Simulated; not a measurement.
# Calculations on Si

Part 1: Scan

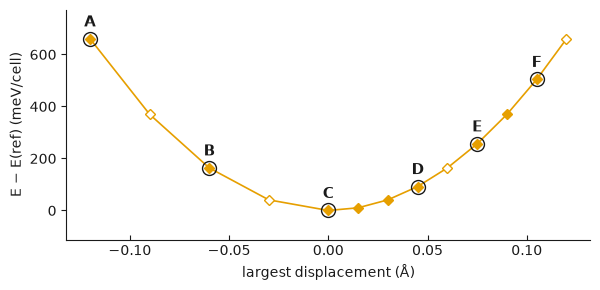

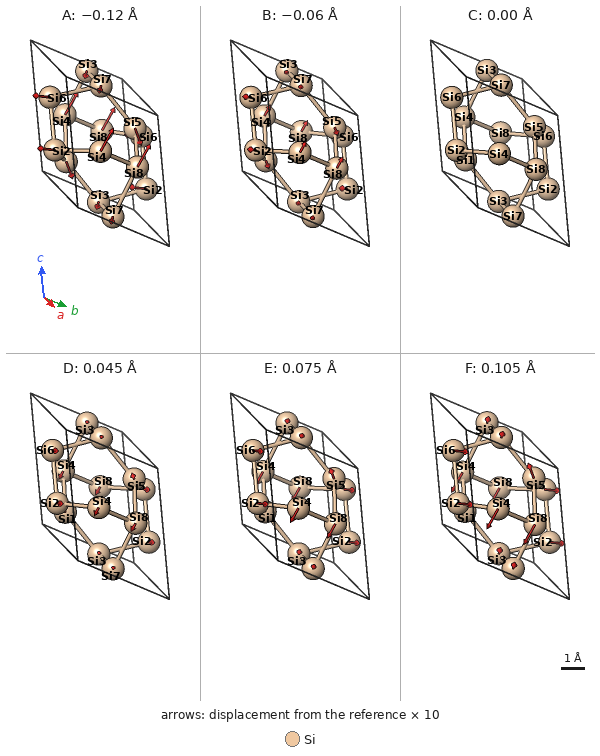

A scan of a crystal of Si (Ia-3): a normal mode at the zone centre (one arbitrary combination within a set of 3 degenerate modes) is frozen in with the cell fixed, the amplitude being the largest displacement of an atom. The lettered frames are marked on the plot. Hollow markers are points alike by symmetry, not computed again. A ball-and-stick model of the cell of the calculation, seen slightly off an axis. Red arrows: displacements from the reference.

These are results of DFT r2SCAN, scalar-relativistic, plane waves, PAW, not measurements. Set-up: plane-wave cutoff 500 eV; k-point mesh 8 × 8 × 8; occupations gaussian; smearing width 0.15 eV; no spin polarisation. Energies (free energies at the smearing named) are counted from the relaxed crystal.

Read off the main features of the energy profile.

Answer. The harmonic wavenumber of the mode is 398 cm⁻¹, a stable vibration. Of the computed points the lowest is at the amplitude 0.00 Å, 0 meV/cell. At the ends of the scan the energy is 660 meV/cell (−0.12 Å) and 660 meV/cell (0.12 Å). The well is symmetric. At the highest point the shortest interatomic distance is 2.23 Å, against 2.32 Å in the reference.

The computed points:

```csv
largest displacement (Å),E − E(ref) (meV/cell)
−0.120,660
−0.090,369
−0.060,164
−0.030,41
0.000,0
0.015,10
0.030,41
0.045,92
0.060,164
0.075,256
0.090,369
0.105,504
0.120,660
```

Points that are alike by symmetry were computed once.

Part 2: Scan

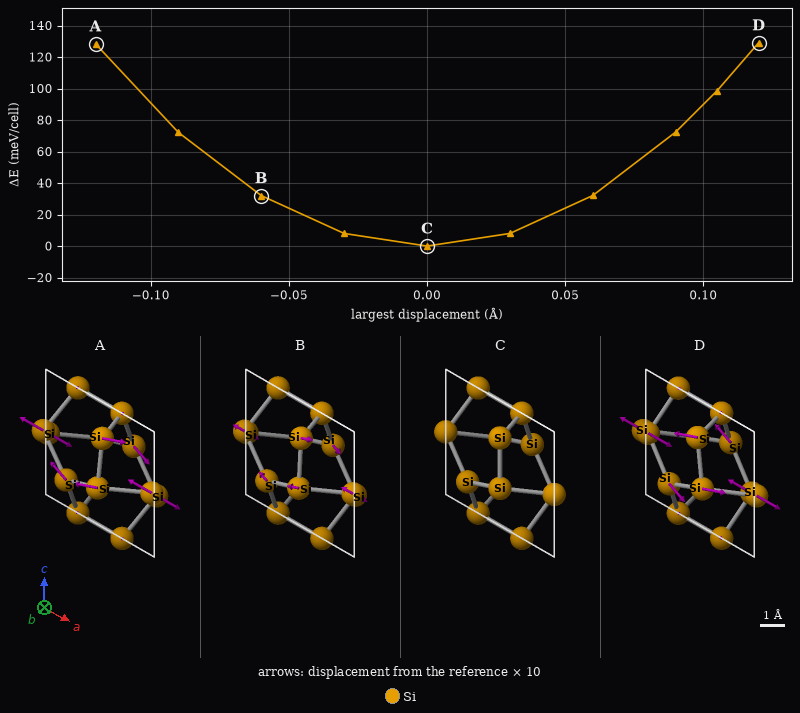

Energy scan for crystalline Si (Ia-3), in which a normal mode at the zone centre (one arbitrary combination within a set of 3 degenerate modes) is frozen in with the cell fixed, the amplitude being the largest displacement of an atom. The lettered frames are marked on the plot. The picture is a ball-and-stick view of the cell of the calculation, seen along the b axis. Purple arrows: displacements from the reference.

Method: DFT r2SCAN, scalar-relativistic, plane waves, PAW. (plane-wave cutoff 500 eV; k-point mesh 8 × 8 × 8; occupations gaussian; smearing width 0.15 eV; no spin polarisation). Energies (free energies at the smearing named) are counted from the relaxed crystal.

Q: Describe the profile.

A: The harmonic wavenumber of the mode is 173 cm⁻¹, a stable vibration. The lowest computed point lies at the amplitude 0.00 Å (0.0 meV/cell). At the ends of the scan the energy is 128.3 meV/cell (−0.12 Å) and 129.0 meV/cell (0.12 Å). The well is symmetric.

Part 3: Energy map

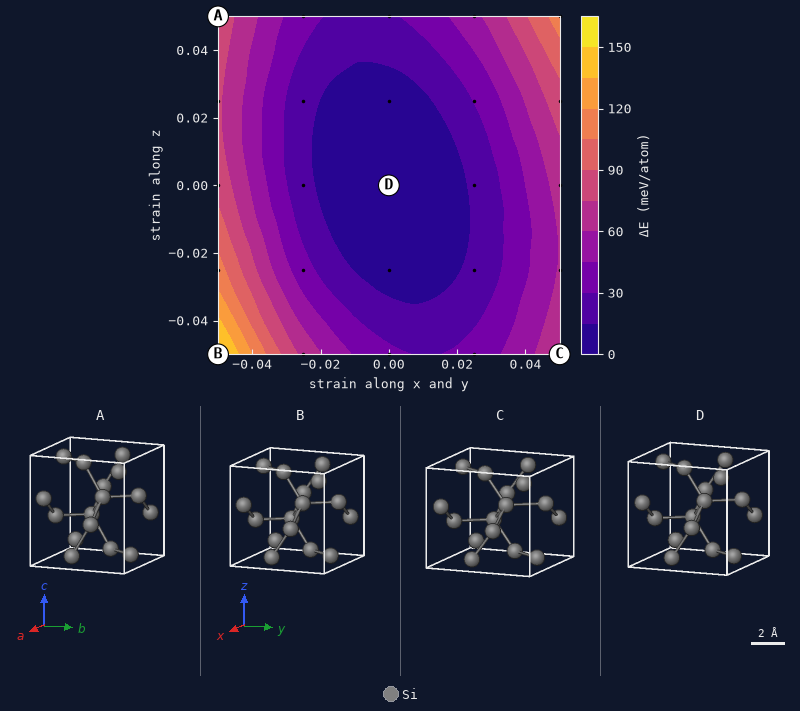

Crystalline Si (Ia-3): the cell is strained equally along x and y and separately along z, with the atoms kept at their fractional coordinates. x, y and z are the Cartesian axes of the input. The map is interpolated between the computed points (dots). The lettered frames are marked on it. A ball-and-stick model of the conventional cell (2 times the calculation's cell), seen slightly off an axis. Lengths and directions refer to the drawn axes.

Method: DFT r2SCAN, scalar-relativistic, plane waves, PAW. (plane-wave cutoff 500 eV; k-point mesh 8 × 8 × 8; occupations gaussian; smearing width 0.15 eV; no spin polarisation). Energies (free energies at the smearing named) are counted from the relaxed crystal.

Where is the lowest point of the map, and what else does it tell?

In pairs of (strain along x and y; strain along z): the lowest computed point lies at (0.000, 0.000) (0.0 meV/atom), the highest at (−0.050, −0.050) (156.9 meV/atom). The valley is tilted: raising the in-plane strain is made harder by raising the strain along z. Over the ranges scanned the energy rises more along the first axis, the in-plane strain. The pressure runs from −10.9 GPa at (0.050, 0.050) to 21.9 GPa at (−0.050, −0.050). The frames lie at A (−0.050, 0.050): 84.7 meV/atom, B (−0.050, −0.050): 156.9 meV/atom, C (0.050, −0.050): 70.8 meV/atom, D (0.000, 0.000): 0.0 meV/atom.

Wall times, where recorded: r2SCAN single point (42 runs, 8 atoms), 3.6 to 43 s each; r2SCAN phonon run, 59 s. They ran on 2 threads of AMD EPYC 7R43 (Zen 3) or Intel Xeon 6975P-C (Granite Rapids). Launch command: `dft run input.yaml --threads 2 --pin off --max-ram 5120MiB --backend cpu --events-out ev --progress --plain --runs-dir out`. Each time covers all that its run computed. The hosts were shared, and the program was a development build.
